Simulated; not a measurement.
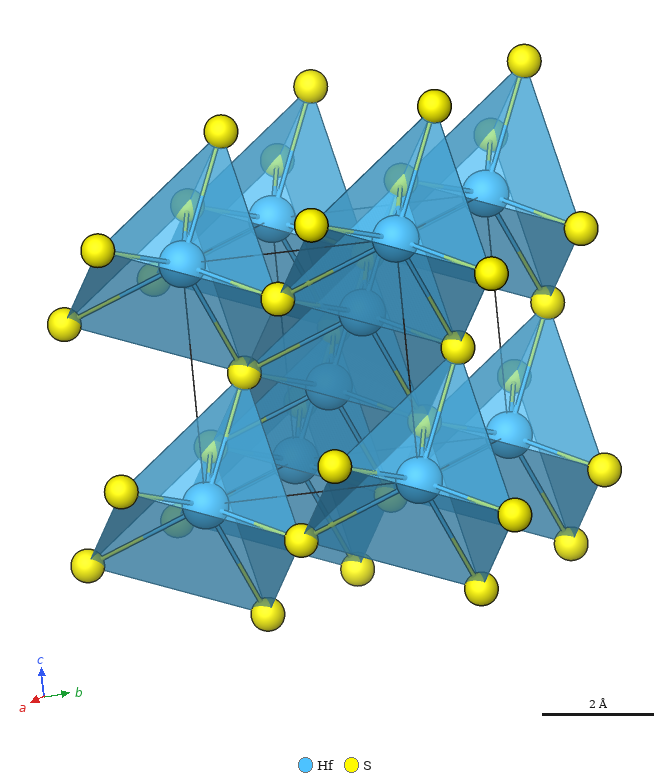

Figure 1. The structure (polyhedral view of the cell of the calculation, seen slightly off an axis; polyhedra are completed across the faces of the cell).

## Run report: HfS, single-point calculation

The run: single-point calculation of HfS (P-6m2, 6 atoms in the cell). Method and program: DFT, PBE, plane waves, PAW, spin-polarised.

The structure derives from a Materials Project entry.

What the program printed:
```
Engine: dft, x86_64-unknown-linux-gnu
Pseudopotentials: kind: paw
Pseudopotential: Hf, paw, valence charge 26, recommended cutoff 420 eV (normal), Hf.paw
Pseudopotential: S, paw, valence charge 6, recommended cutoff 420 eV (normal), S.paw
Functional definition: PBE
  parameter kappa = 0.804
  parameter beta = 0.06672455060314922
  exchange = pbe_x(kappa = kappa, mu = beta*pi^2/3)
  correlation = pbe_c(beta = beta)
Crystal: 6 atoms, lattice volume = 103.564 Å³
Basis set: ecut = 420 eV, 1997 PW (Γ), exchange–correlation on 72×72×72 points (8 copies of the dense FFT grid, shifted against one another)
Bands: 58, of which v1, the nominal top of the filled ones, is band 48 counted from 1 (47 counted from 0)
Symmetry: 18 space group operations
Space group: P-6m2 (ITA 187), of the structure as read, at distance tolerance 4.7e-5 Å
k-points: 189 of 1728 (time reversal used)
Non-local potential: Hf, projectors of the file, l = 0: 3, l = 1: 2, l = 2: 2, l = 3: 3
Non-local potential: S, projectors of the file, l = 0: 2, l = 1: 2, l = 2: 2
PAW form: soft (Blöchl's): semilocal exchange-correlation on the pseudo side does not see the compensation charge
PAW one-centre angular grid: Hf, 590 points (default); XC on 64 Gauss nodes
PAW one-centre angular grid: S, 110 points (default); XC on 64 Gauss nodes
Initial density: superposition of atomic densities (chi_scale 0.1, normalization cell, long waves kept (reshape's long-wave potential 0.00 eV rms))
Initial wavefunctions: pseudopotential atomic-orbital guess
Functional: x = pbe(κ = 0.804, μ = 0.2195149727645171), c = pbe(β = 0.06672455060314922)
SCF iter   1: F=—  HF=-49880.177811 eV  |F-HF|=—  |Δ(HF+E_count)|=         —  Δρ=2.41e-2 (↑2.41e-2 ↓2.41e-2)  dr2=3.32e0  dr2_m=0.00e0  M=0.000 μB ∫|m|=0.000 μB  β_m=0.30  ethr=3.10e-3  ⟨swp⟩=5.3  Hψ=34856  notcnv=0
preconditioner: auto → Kerker (q_TF=auto, 2.694 Å⁻¹)  [metal: Δε(μ)=0.040 eV  Ē_g=17.191 eV  σ=0.100 eV  W_gap=0.22  n_scr=26 (ndim 8)  ℏωp=34.6 eV  f_vac=0.000  D(μ)=0.61/eV (n_scr^D=0)]
spin=Collinear: Kerker preconditioning applied to the charge; magnetization (m = ρ↑ − ρ↓) channel mixes plain (no charge-response kernel on spin).
SCF iter   2: F=—  HF=-49879.716701 eV  |F-HF|=—  |Δ(HF+E_count)|=   4.61e-1  Δρ=1.72e-2 (↑1.72e-2 ↓1.72e-2)  dr2=1.67e0  dr2_m=0.00e0  M=0.000 μB ∫|m|=0.000 μB  β_m=0.62  ethr=3.10e-3  ⟨swp⟩=1.5  Hψ=12829  notcnv=0  defer=105
SCF iter   3: F=—  HF=-49874.835980 eV  |F-HF|=—  |Δ(HF+E_count)|=    4.88e0  Δρ=2.73e-2 (↑2.73e-2 ↓2.49e-2)  dr2=2.49e-1  dr2_m=6.08e-1  M=4.332 μB ∫|m|=4.332 μB  ethr=1.74e-3  ⟨swp⟩=3.0  Hψ=19029  notcnv=0  defer=651
Mixer restart at iter 3: flushing history
SCF iter   4: F=—  HF=-49878.489900 eV  |F-HF|=—  |Δ(HF+E_count)|=         —  Δρ=2.48e-2 (↑2.22e-2 ↓2.48e-2)  dr2=9.73e-2  dr2_m=5.13e-1  M=0.275 μB ∫|m|=0.647 μB  β_m=0.62  ethr=2.59e-4  ⟨swp⟩=4.1  Hψ=52507  notcnv=0  defer=955
SCF iter   5: F=—  HF=-49879.088469 eV  |F-HF|=—  |Δ(HF+E_count)|=   5.99e-1  Δρ=1.11e-2 (↑1.00e-2 ↓1.11e-2)  dr2=4.93e-2  dr2_m=9.81e-2  M=0.083 μB ∫|m|=0.317 μB  β_m=0.75  ethr=1.01e-4  ⟨swp⟩=2.0  Hψ=44188  notcnv=0  defer=1040
SCF iter   6: F=—  HF=-49879.269349 eV  |F-HF|=—  |Δ(HF+E_count)|=   1.81e-1  Δρ=3.31e-3 (↑2.65e-3 ↓3.31e-3)  dr2=2.37e-2  dr2_m=4.35e-3  M=0.017 μB ∫|m|=0.099 μB  β_m=0.63  ethr=5.14e-5  ⟨swp⟩=2.0  Hψ=42802  notcnv=0  defer=1339
Mixer restart at iter 6: flushing history
SCF iter   7: F=—  HF=-49879.244245 eV  |F-HF|=—  |Δ(HF+E_count)|=         —  Δρ=9.42e-4 (↑9.42e-4 ↓9.42e-4)  dr2=6.12e-3  dr2_m=0.00e0  M=0.000 μB ∫|m|=0.000 μB  β_m=0.63  ethr=2.47e-5  ⟨swp⟩=4.3  Hψ=27832  notcnv=0  defer=610
SCF iter   8: F=—  HF=-49879.243561 eV  |F-HF|=—  |Δ(HF+E_count)|=   6.83e-4  Δρ=6.20e-4 (↑6.20e-4 ↓6.20e-4)  dr2=2.82e-3  dr2_m=0.00e0  M=0.000 μB ∫|m|=0.000 μB  β_m=0.69  ethr=6.37e-6  ⟨swp⟩=1.0  Hψ=12665  notcnv=0  defer=608
SCF iter   9: F=—  HF=-49879.243340 eV  |F-HF|=—  |Δ(HF+E_count)|=   2.21e-4  Δρ=2.25e-4 (↑2.25e-4 ↓2.25e-4)  dr2=2.78e-4  dr2_m=0.00e0  M=0.000 μB ∫|m|=0.000 μB  β_m=0.59  ethr=2.94e-6  ⟨swp⟩=2.0  Hψ=16535  notcnv=0  defer=608
SCF iter  10: F=—  HF=-49879.243066 eV  |F-HF|=—  |Δ(HF+E_count)|=   2.74e-4  Δρ=6.90e-5 (↑6.90e-5 ↓6.90e-5)  dr2=2.06e-5  dr2_m=0.00e0  M=0.000 μB ∫|m|=0.000 μB  β_m=0.80  ethr=2.89e-7  ⟨swp⟩=2.0  Hψ=19376  notcnv=0  defer=608
SCF iter  11: F=—  HF=-49879.243068 eV  |F-HF|=—  |Δ(HF+E_count)|=   1.99e-6  Δρ=1.33e-5 (↑1.33e-5 ↓1.33e-5)  dr2=1.11e-6  dr2_m=0.00e0  M=0.000 μB ∫|m|=0.000 μB  β_m=0.90  ethr=2.14e-8  ⟨swp⟩=2.3  Hψ=18194  notcnv=0  defer=608
SCF iter  12: F=—  HF=-49879.243069 eV  |F-HF|=—  |Δ(HF+E_count)|=   4.33e-7  Δρ=6.98e-6 (↑6.98e-6 ↓6.98e-6)  dr2=2.86e-7  dr2_m=0.00e0  M=0.000 μB ∫|m|=0.000 μB  β_m=0.95  ethr=1.15e-9  ⟨swp⟩=2.0  Hψ=19366  notcnv=0  defer=608
SCF iter  13: F=-49879.243069 eV  HF=-49879.243069 eV  |F-HF|=9.28e-9  |Δ(HF+E_count)|=   6.89e-8  Δρ=1.65e-6 (↑1.65e-6 ↓1.65e-6)  dr2=1.30e-8  dr2_m=0.00e0  M=0.000 μB ∫|m|=0.000 μB  ethr=1.04e-10  ⟨swp⟩=9.2  Hψ=51206  notcnv=0
SCF 1 converged in 13 iterations: F = -49879.243069 eV  dr2 = 1.30e-8
  greatest PAW one-centre occupation: 0.998 electrons in one spin orbital (limit 2), on the Hf atom at site 2 (counted from 0), in its partial waves of l = 3
```

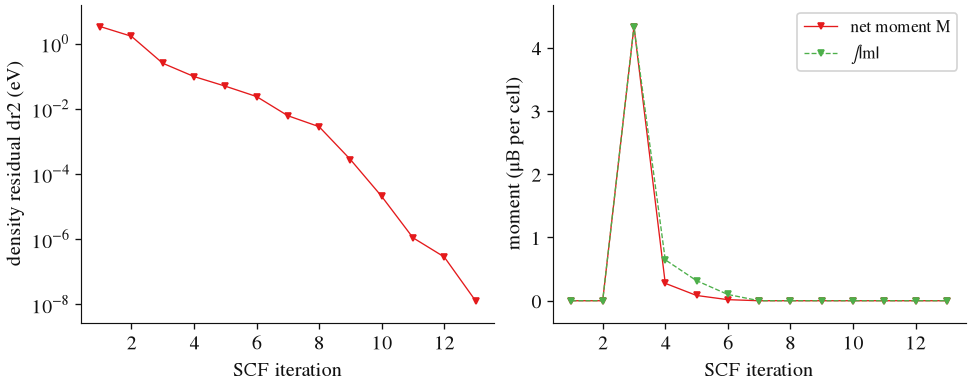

Figure 2. Convergence of the self-consistent field: density residual dr2 and magnetic moment against the SCF iteration. The residual falls at every step. The net moment starts and ends at 0.0 μB per cell, with excursions between 0.0 and 4.3 on the way, and ∫|m| falls to zero.

```
SCF converged after 13 iterations
Magnetization: 0.0000 μB (48.0000 up, 48.0000 down)
Absolute magnetization: 0.0000 μB (∫|ρ↑−ρ↓|)
Spin contamination: 0.0000 ħ² per cell (⟨S²⟩ above its minimum at these occupations)
Per-site moments (μB) at R_I (Å): [(0.0, 1.0778594311509346), (0.0, 1.0778594311509342), (0.0, 1.0778594311509346), (0.0, 1.0778594311509342), (0.0, 1.0778594311509344), (0.0, 1.0778594311509346)]
Free energy (F): -49879.243069 eV
Harris-Foulkes:  -49879.243069 eV  (|F-HF|=9.28e-9)
Internal energy: -49879.241294 eV  (E = F + TS)
E sigma→0 (E₀):  -49879.242181 eV
Entropy (-TS):   -0.001774 eV (-0.296 meV/atom)
Fermi energy:    18.368244 eV
--- Per-component energies (eV) ---
  E_band       = 92.351307
  E_kinetic    = 1600.629360
  E_local      = -17108.472518  (includes V_loc(G=0)·N_el)
  E_nonlocal   = -3650.223256
  E_hartree    = 8028.399834
  E_xc         = -1195.949397
  E_vxc        = -1067.912190  (∫ρ·V_xc dr)
  E_paw        = -22580.893582  (= ΣΔE_a)
  E_vpaw       = 4261.535136  (= ΣTr[D̂ρ^β])
  E_aug_tail   = 0.000001  (compensation charges beyond the density's cutoff)
  E_ewald      = -14972.731737
  E_smearing   = -0.001774  (= −TS)
  E_closure    = -0.000000  (closes the sum)
  Σ components = -49879.243069   (vs F -49879.243069, Δ=0.00e0)
--- Forces (eV/Å), atoms counted from 1 ---
  atom   1  Hf    -0.00000000    -0.00000000     0.00000000
  atom   2  Hf    -0.00000000    -0.00000000     0.00000000
  atom   3  Hf    -0.00000000    -0.00000000     0.00000000
  atom   4  S      0.00000000    -0.00000000     0.00000000
  atom   5  S     -0.00000000    -0.00000000     0.00000000
  atom   6  S      0.00000000    -0.00000000     0.00000000
  max |Σ_I F_I| component: 7.15e-16 eV/Å
--- Stress (GPa, compression-positive) ---
       -0.049769       0.000000       0.000000
        0.000000      -0.049769      -0.000000
        0.000000      -0.000000       0.048968
  P = ⅓ Tr σ = -0.0169 GPa (-0.169 kbar)
--- Band table (eV; the first three rows and the last of 378) ---
  k-point 0 ↑: bands = ["-44.3000", "-44.2762", "-44.2762", "-13.1616", "-13.1616", "-13.0584", "-13.0478", "-13.0478", "-13.0116", "-13.0116", "-12.8058", "-12.8058", "2.0867", "3.8876", "3.8876", "5.7240", "5.7257", "5.7257", "5.7276", "5.7276", "5.7276", "5.7276", "5.7307", "5.7307", "5.7336", "5.7336", "5.7343", "5.7343", "5.7645", "5.7645", "5.7671", "5.7919", "5.7919", "5.8066", "5.8077", "5.8077", "11.4044", "11.4044", "12.1115", "12.1115", "12.5197", "12.5197", "14.3583", "14.3583", "14.5115", "15.2731", "17.9098", "17.9098", "19.8359", "20.8842", "20.8842", "21.2415", "21.2415", "21.2511", "21.2511", "22.0058", "22.0058", "22.2368"]
  k-point 1 ↑: bands = ["-44.2996", "-44.2770", "-44.2759", "-13.1778", "-13.1458", "-13.0637", "-13.0597", "-13.0592", "-12.9967", "-12.9895", "-12.8143", "-12.8076", "2.1271", "3.8720", "3.8865", "5.7235", "5.7249", "5.7253", "5.7255", "5.7280", "5.7283", "5.7290", "5.7297", "5.7313", "5.7332", "5.7334", "5.7344", "5.7368", "5.7648", "5.7653", "5.7680", "5.7893", "5.7909", "5.8028", "5.8057", "5.8103", "11.3368", "11.4755", "12.0089", "12.1300", "12.4684", "12.7558", "14.2064", "14.3353", "14.3717", "15.4617", "17.8277", "17.8618", "20.0166", "20.6829", "20.7103", "21.0502", "21.3368", "21.3588", "21.4079", "21.8393", "21.8614", "22.0317"]
  k-point 2 ↑: bands = ["-44.2983", "-44.2782", "-44.2759", "-13.1932", "-13.1311", "-13.0796", "-13.0786", "-13.0618", "-12.9706", "-12.9537", "-12.8385", "-12.8129", "2.2448", "3.8504", "3.8542", "5.7220", "5.7221", "5.7247", "5.7254", "5.7284", "5.7287", "5.7288", "5.7298", "5.7308", "5.7329", "5.7344", "5.7360", "5.7393", "5.7661", "5.7671", "5.7703", "5.7793", "5.7891", "5.8002", "5.8030", "5.8085", "11.3107", "11.4969", "11.9211", "12.0771", "12.6844", "12.9896", "13.8252", "14.0010", "14.4017", "15.8166", "17.6883", "17.6947", "20.3198", "20.3571", "20.5042", "20.5086", "21.3540", "21.5343", "21.6664", "21.7502", "21.8217", "21.8745"]
  k-point 188 ↓: bands = ["-44.2927", "-44.2797", "-44.2797", "-13.3221", "-13.0720", "-13.0720", "-13.0536", "-13.0536", "-13.0277", "-13.0277", "-12.7842", "-12.7842", "3.5994", "3.9481", "3.9481", "5.7116", "5.7116", "5.7127", "5.7127", "5.7235", "5.7235", "5.7321", "5.7369", "5.7369", "5.7396", "5.7455", "5.7455", "5.7475", "5.7475", "5.7624", "5.7624", "5.7760", "5.7760", "5.7914", "5.7914", "5.8068", "9.5845", "11.3927", "11.3927", "11.9599", "11.9599", "12.8454", "12.8454", "14.8007", "14.8007", "17.9066", "17.9066", "18.3580", "18.3580", "20.2352", "20.2352", "20.3855", "20.3855", "20.3988", "20.3988", "20.4807", "20.6206", "20.6206"]
```

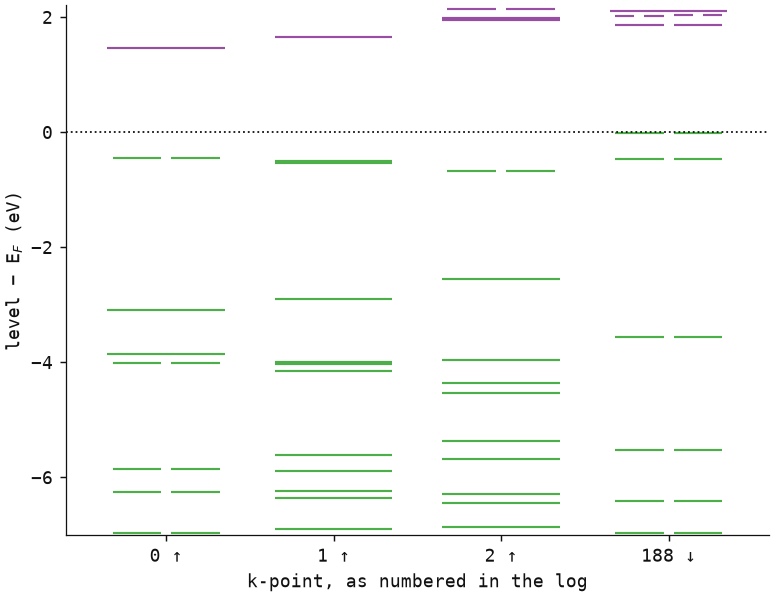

Figure 3. Kohn–Sham levels near the Fermi level (dotted) at the few k-points that the log prints; levels within 0.02 eV of each other stand side by side. The system is metallic on the full mesh.

This output came from the following input.

The input:
```yaml
crystal:
  lattice:
    - [-1.6992792988, 2.9432380817, -3.4511814056]
    - [3.3985585975, 0.0, -3.4511814056]
    - [-1.6992792988, -2.9432380817, -3.4511814056]
  atoms:
    - { symbol: Hf, position: [0.0, 0.0, 0.0] }
    - { symbol: Hf, position: [0.6666666667, 0.6666666667, 0.6666666667] }
    - { symbol: Hf, position: [0.3333333333, 0.3333333333, 0.3333333333] }
    - { symbol: S, position: [0.5, 0.8333333333, 0.1666666667] }
    - { symbol: S, position: [0.1666666667, 0.5, 0.8333333333] }
    - { symbol: S, position: [0.8333333333, 0.1666666667, 0.5] }
basis:
  ecutwfc: 420
kpoints:
  mp_grid: { grid: [12, 12, 12] }
hamiltonian:
  xc: pbe
scf:
  occupations: { method: gaussian, width: 0.1 }
output:
  forces: true
  eigenvalues: true
  stress: true
magnetization:
  spin_polarized: true
```

Run as:
```bash
dft run input.yaml --threads 1 --pin off --max-ram 2560MiB --backend cpu --events-out ev --progress --plain --runs-dir out
```

Summary:

```tsv
quantity	value
outcome	converged
space group (tolerance 0.01 Å)	P-6m2 (187)
electrons treated	96
free energy	−49879.2431 eV
Fermi energy	18.368 eV
gap on the k-point mesh	none (metallic)
net moment of the cell	0.00 μB
integrated absolute moment	0.00 μB
pressure	−0.02 GPa
largest force (length of the vector)	under 0.001 eV/Å
hardware	1 thread of Intel Xeon (Sapphire Rapids), 32 GiB of memory available, shared host
wall time	3 min
peak memory	1.5 GiB
```

Remarks:

Settings chosen away from the usual ones: magnetization set to {"spin_polarized": true}. The program warns: spin is on but no starting moments are given. Spin–orbit coupling is left out, which matters for Hf.
